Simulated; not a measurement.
La2O3: band-structure calculation (part 1 of 2)

System: La2O3 (P-3m1, 5 atoms in the cell).
Method: DFT, r2SCAN with spin-orbit coupling, plane waves, PAW.

The structure derives from a Materials Project entry. The geometry comes from this level: r2SCAN (a point of a series of strains). Figures and captions count atoms from 1; the log counts them from 0 in places.

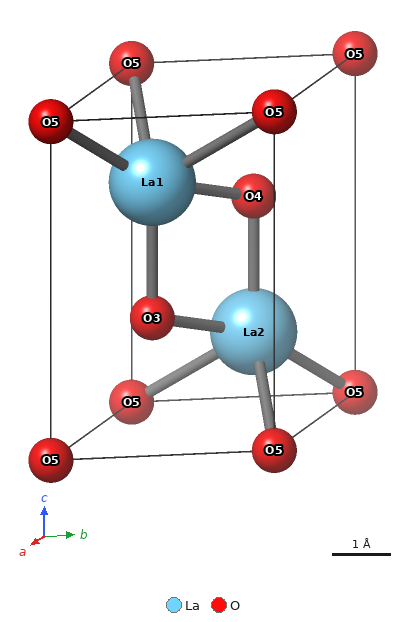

*The structure (ball-and-stick view of the cell of the calculation, seen slightly off an axis; atoms are numbered from 1 in the order of the input).*

Near neighbours in the crystal (not all of them lie inside the picture): La has 7 O at 2.37 to 2.73 Å; O has 4 La at 2.37 to 2.45 Å; O has 6 La at 2.73 Å.

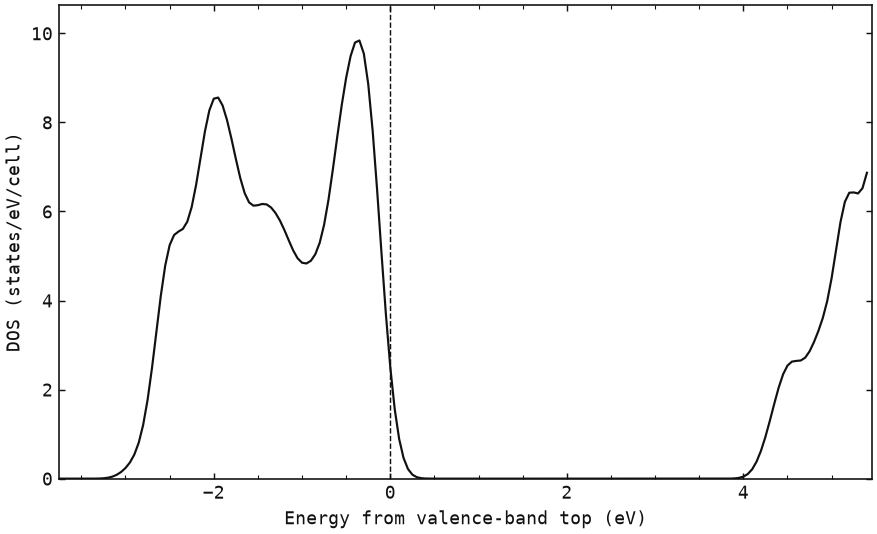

*Density of states (the curve is built from the levels of the k mesh with Gaussians 0.3 eV wide, which also blur the band edges), with energies from the valence-band top.*

There is a gap of 4.21 eV on the k-point mesh. Small ripples come from the finite k-point mesh.

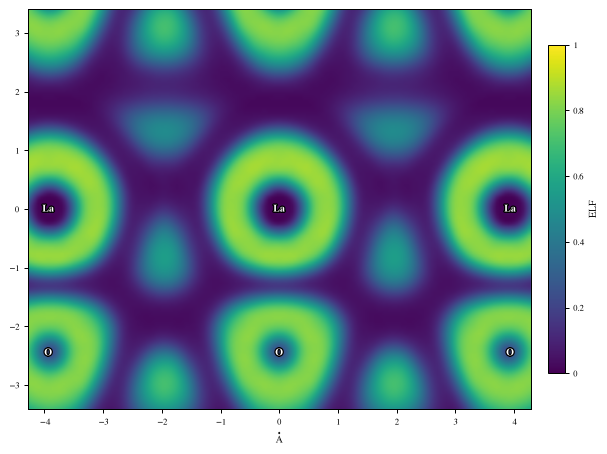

*Electron localisation function on the (100) plane of the conventional cell.*

La–O (2.45 Å): the ELF is about 0.25 at the midpoint. The strong features right at La lie inside the PAW spheres (semicore, d or f shells) and say nothing about bonding. Core electrons are frozen (PAW), so the fields are smoothed inside the atomic spheres.

The input that produced these results follows, with the program's output.

Input:
```yaml
crystal:
  lattice:
    - [3.9351015445, 0.0, 0.0]
    - [-1.9675507723, 3.407897904, 0.0]
    - [0.0, 0.0, 6.1262271529]
  atoms:
    - { symbol: La, position: [0.6666666667, 0.3333333333, 0.7538431649] }
    - { symbol: La, position: [0.3333333333, 0.6666666667, 0.2461568351] }
    - { symbol: O, position: [0.6666666667, 0.3333333333, 0.3538862904] }
    - { symbol: O, position: [0.3333333333, 0.6666666667, 0.6461137096] }
    - { symbol: O, position: [0.0, 0.0, 0.0] }
kpoints:
  mp_grid: { grid: [12, 12, 4] }
  band_path:
    path:
      - [0.0, 0.0, 0.0]
      - [0.5, 0.0, 0.0]
      - [0.3333333333, 0.3333333333, 0.0]
      - [0.0, 0.0, 0.5]
      - [0.5, 0.0, 0.5]
      - [0.3333333333, 0.3333333333, 0.5]
      - [0.0, 0.5, 0.5]
      - [0.0, 0.5, 0.0]
    npoints: 1
hamiltonian:
  xc: r2scan
scf:
  occupations: { method: fixed }
  n_extra_bands: 10
magnetization:
  noncollinear: true
  spin_orbit: true
output:
  forces: true
  stress: true
  eigenvalues: true
  write_density: true
  write_potential: true
  elf: true
  volumetric_format: npy
```

What the program printed:
```
scf.n_extra_bands = 10 over 40 filled bands (N_el = 40.0): the run solves 50 bands
Engine: dft, x86_64-unknown-linux-gnu
Pseudopotentials: kind: paw_fr
Pseudopotential: La, paw_fr, valence charge 11, recommended cutoff 500 eV (meta_gga), La.paw#standard-fr
Pseudopotential: O, paw_fr, valence charge 6, recommended cutoff 500 eV (meta_gga), O.paw#standard-fr
Functional definition: r2SCAN
  parameter k0 = 0.174
  parameter k1 = 0.065
  parameter a1 = 4.9479
  exchange = r2scan_x(k0 = k0, k1 = k1, a1 = a1)
  correlation = r2scan_c
non-collinear run that drives no moment, with spin-orbit: no starting moment large enough to seed its density (crystal.atoms[].spin), no starting occupations that ask for one, no magnetisation constraint and no magnetic field, so the semilocal B_xc is pinned to zero
Crystal: 5 atoms, lattice volume = 82.155 Å³
Basis set: ecut = 500 eV, 2069 PW (Γ), exchange–correlation on 120×120×180 points (64 copies of the dense FFT grid, shifted against one another)
Bands: 50, of which v1, the nominal top of the filled ones, is band 40 counted from 1 (39 counted from 0)
Symmetry: 12 space group operations + 12 with time reversal
Magnetic group: BNS 164.86 (UNI 1316), of the structure as read, at distance tolerance 4.3e-5 Å
k-points: 69 of 576
Projection manifold: j_resolved (fully-relativistic pseudo-atomic orbitals)
Non-local potential: La, projectors of the file, l = 0: 3, l = 1: 4, l = 2: 4, l = 3: 6
Non-local potential: O, projectors of the file, l = 0: 2, l = 1: 4, l = 2: 2
PAW form: soft (Blöchl's): semilocal exchange-correlation on the pseudo side does not see the compensation charge
PAW frozen core: La, regenerated for the run's functional (the file was generated under x = pbe(κ = 0.804, μ = 0.2195149727645171), c = pbe(β = 0.06672455060314922))
PAW frozen core: O, regenerated for the run's functional (the file was generated under x = pbe(κ = 0.804, μ = 0.2195149727645171), c = pbe(β = 0.06672455060314922))
PAW one-centre angular grid: La, 974 points (default); XC on 285 of its mesh's 2815 points in the sphere
PAW one-centre angular grid: O, 302 points (default); XC on 160 Gauss nodes
Initial density: superposition of atomic densities (chi_scale 0.1, normalization cell, long waves kept (reshape's long-wave potential 0.03 eV rms))
Initial wavefunctions: pseudopotential atomic-orbital guess
Functional: x = r2scan, c = r2scan; τ floored in thin density (d = 2e-4 eV/Å³)
SCF iter   1: F=—  HF=-14217.231529 eV  |F-HF|=—  |Δ(HF+E_count)|=         —  Δρ=4.83e-2  dr2=1.60e0  dr2_τ=3.12e-2  dr2_m=0.00e0 (ungated)  ethr=3.10e-3  |M|=0.00e0 ∫|m|=0.00e0 μB  |m|>n=0.0e0 m-floor=0.0e0 τ_xc=0.0e0  β_m=0.30  ⟨swp⟩=4.3  Hψ=9383  notcnv=0  defer=346
preconditioner: auto → Resta (q_TF=auto, 2.420 Å⁻¹)  ε∞=4.6  [insulator: Δε(μ)=3.750 eV  Ē_g=13.013 eV  n_scr=22 (ndim 8)  ℏωp=24.6 eV  f_vac=0.000  ε∞_Penn≈4.6]
spin=Noncollinear: Resta preconditioning applied to the charge; magnetization (m_x, m_y, m_z) channels mix plain (no charge-response kernel on spin).
SCF iter   2: F=—  HF=-14217.383594 eV  |F-HF|=—  |Δ(HF+E_count)|=   1.52e-1  Δρ=3.05e-2  dr2=7.79e-1  dr2_τ=8.69e-3  dr2_m=0.00e0 (ungated)  ethr=3.10e-3  |M|=0.00e0 ∫|m|=0.00e0 μB  |m|>n=0.0e0 m-floor=0.0e0 τ_xc=0.0e0  β_m=0.53  ⟨swp⟩=3.2  Hψ=2688  notcnv=0  defer=322
SCF iter   3: F=—  HF=-14217.567609 eV  |F-HF|=—  |Δ(HF+E_count)|=   1.84e-1  Δρ=1.72e-2  dr2=2.28e-1  dr2_τ=6.51e-3  dr2_m=0.00e0 (ungated)  ethr=1.95e-3  |M|=0.00e0 ∫|m|=0.00e0 μB  |m|>n=0.0e0 m-floor=0.0e0 τ_xc=0.0e0  β_m=0.63  ⟨swp⟩=3.2  Hψ=1922  notcnv=0  defer=368
SCF iter   4: F=—  HF=-14217.609889 eV  |F-HF|=—  |Δ(HF+E_count)|=   4.23e-2  Δρ=3.42e-3  dr2=1.03e-2  dr2_τ=1.29e-4  dr2_m=0.00e0 (ungated)  ethr=5.71e-4  |M|=0.00e0 ∫|m|=0.00e0 μB  |m|>n=0.0e0 m-floor=0.0e0 τ_xc=0.0e0  β_m=0.82  ⟨swp⟩=5.1  Hψ=3328  notcnv=0  defer=398
SCF iter   5: F=—  HF=-14217.614084 eV  |F-HF|=—  |Δ(HF+E_count)|=   4.20e-3  Δρ=1.33e-3  dr2=1.50e-3  dr2_τ=3.95e-5  dr2_m=0.00e0 (ungated)  ethr=2.57e-5  |M|=0.00e0 ∫|m|=0.00e0 μB  |m|>n=0.0e0 m-floor=0.0e0 τ_xc=0.0e0  β_m=0.84  ⟨swp⟩=3.3  Hψ=2953  notcnv=0  defer=414
SCF iter   6: F=—  HF=-14217.614240 eV  |F-HF|=—  |Δ(HF+E_count)|=   1.56e-4  Δρ=9.59e-4  dr2=6.46e-4  dr2_τ=2.01e-5  dr2_m=0.00e0 (ungated)  ethr=3.76e-6  |M|=0.00e0 ∫|m|=0.00e0 μB  |m|>n=0.0e0 m-floor=0.0e0 τ_xc=0.0e0  β_m=0.73  ⟨swp⟩=3.1  Hψ=3082  notcnv=0  defer=414
SCF iter   7: F=—  HF=-14217.614125 eV  |F-HF|=—  |Δ(HF+E_count)|=   1.15e-4  Δρ=1.08e-4  dr2=7.81e-6  dr2_τ=2.20e-7  dr2_m=0.00e0 (ungated)  ethr=1.62e-6  |M|=0.00e0 ∫|m|=0.00e0 μB  |m|>n=0.0e0 m-floor=0.0e0 τ_xc=0.0e0  β_m=0.86  ⟨swp⟩=3.0  Hψ=3025  notcnv=0  defer=414
SCF iter   8: F=—  HF=-14217.614146 eV  |F-HF|=—  |Δ(HF+E_count)|=   2.16e-5  Δρ=2.12e-5  dr2=3.63e-7  dr2_τ=5.97e-9  dr2_m=0.00e0 (ungated)  ethr=1.95e-8  |M|=0.00e0 ∫|m|=0.00e0 μB  |m|>n=0.0e0 m-floor=0.0e0 τ_xc=0.0e0  β_m=0.93  ⟨swp⟩=2.0  Hψ=3064  notcnv=0  defer=378
SCF iter   9: F=-14217.614146 eV  HF=-14217.614146 eV  |F-HF|=4.28e-8  |Δ(HF+E_count)|=   1.28e-7  Δρ=9.29e-6  dr2=6.64e-8  dr2_τ=1.53e-9  dr2_m=0.00e0 (ungated)  ethr=2.50e-10  |M|=0.00e0 ∫|m|=0.00e0 μB  |m|>n=0.0e0 m-floor=0.0e0 τ_xc=0.0e0  ⟨swp⟩=27.0  Hψ=19754  notcnv=0
SCF 1 converged in 9 iterations: F = -14217.614146 eV  dr2 = 6.64e-8
  greatest PAW one-centre occupation: 0.967 electrons in one spin orbital (limit 2), on the La atom at site 1 (counted from 0), in its partial waves of l = 0
NSCF: frozen V_eff on 8 k-points
SCF converged after 9 iterations
Magnetization: |M| = 0.0000 μB,  M = (+0.0000, +0.0000, +0.0000) μB
Absolute magnetization: 0.0000 μB (∫|m|)
  site 0: m = (+0.0000, +0.0000, +0.0000) μB, |m| = 0.0000 μB  (R = 0.98 Å)
  site 1: m = (+0.0000, +0.0000, +0.0000) μB, |m| = 0.0000 μB  (R = 0.98 Å)
  site 2: m = (+0.0000, +0.0000, +0.0000) μB, |m| = 0.0000 μB  (R = 0.98 Å)
  site 3: m = (+0.0000, +0.0000, +0.0000) μB, |m| = 0.0000 μB  (R = 0.98 Å)
  site 4: m = (+0.0000, +0.0000, +0.0000) μB, |m| = 0.0000 μB  (R = 1.12 Å)
Free energy (F): -14217.614146 eV
Harris-Foulkes:  -14217.614146 eV  (|F-HF|=4.28e-8)
Internal energy: -14217.614146 eV  (E = F + TS)
E sigma→0 (E₀):  -14217.614146 eV
Fermi energy:    9.407679 eV
--- Per-component energies (eV) ---
  E_band       = -34.972366
  E_kinetic    = 915.529644
  E_local      = -1539.148854  (includes V_loc(G=0)·N_el)
  E_nonlocal   = 331.331654
  E_hartree    = 550.664871
  E_xc         = -488.336577
  E_vxc        = -643.433078  (∫ρ·V_xc dr)
  E_paw        = -11327.200764  (= ΣΔE_a)
  E_vpaw       = -237.737471  (= ΣTr[D̂ρ^β])
  E_aug_tail   = 0.002978  (compensation charges beyond the density's cutoff)
  E_vtau       = 37.145866  (kinetic-family band-sum trace: ∫τ·v_τ [+ j·A + Jᵃ·Aᵃ] dr)
  E_ewald      = -2660.496743
  E_core_change = 0.039645  (= ΣΔE_core)
  E_smearing   = -0.000000  (= −TS)
  E_closure    = -0.000000  (closes the sum)
  Σ components = -14217.614146   (vs F -14217.614146, Δ=0.00e0)
--- Forces (eV/Å), atoms counted from 1 ---
  atom   1  La    -0.00000000    -0.00000000     0.00133002
  atom   2  La     0.00000000     0.00000000    -0.00133002
  atom   3  O      0.00000000     0.00000000    -0.00059163
  atom   4  O     -0.00000000    -0.00000000     0.00059163
  atom   5  O     -0.00000000     0.00000000     0.00000000
  max |Σ_I F_I| component: 9.25e-18 eV/Å
--- Stress (GPa, compression-positive) ---
       -0.004869       0.000000       0.000000
        0.000000      -0.004869       0.000000
        0.000000       0.000000       0.005893
  P = ⅓ Tr σ = -0.0013 GPa (-0.013 kbar)
--- Band table (eV; the first three rows and the last of 69) ---
  k-point 0: bands = ["-21.2918", "-21.2918", "-21.0372", "-21.0372", "-8.5106", "-8.5106", "-7.3076", "-7.3076", "-6.8076", "-6.8076", "-5.7810", "-5.7810", "-5.5193", "-5.5193", "-3.6020", "-3.6020", "-3.3492", "-3.3492", "-3.2848", "-3.2848", "-3.0197", "-3.0197", "6.9705", "6.9705", "6.9745", "6.9745", "7.0924", "7.0924", "7.2027", "7.2027", "7.2964", "7.2964", "7.7451", "7.7451", "8.9661", "8.9661", "9.0404", "9.0404", "9.2728", "9.2728", "14.1525", "14.1525", "14.4776", "14.4776", "14.4953", "14.4953", "15.1103", "15.1103", "15.2971", "15.2971"]
```

Time and hardware: the run behind this (5 atoms in its input) took 14 s on one NVIDIA H100 GPU, with 2 threads of AMD EPYC 7R13 (Zen 3). The host was shared with other jobs. The program was a development build.
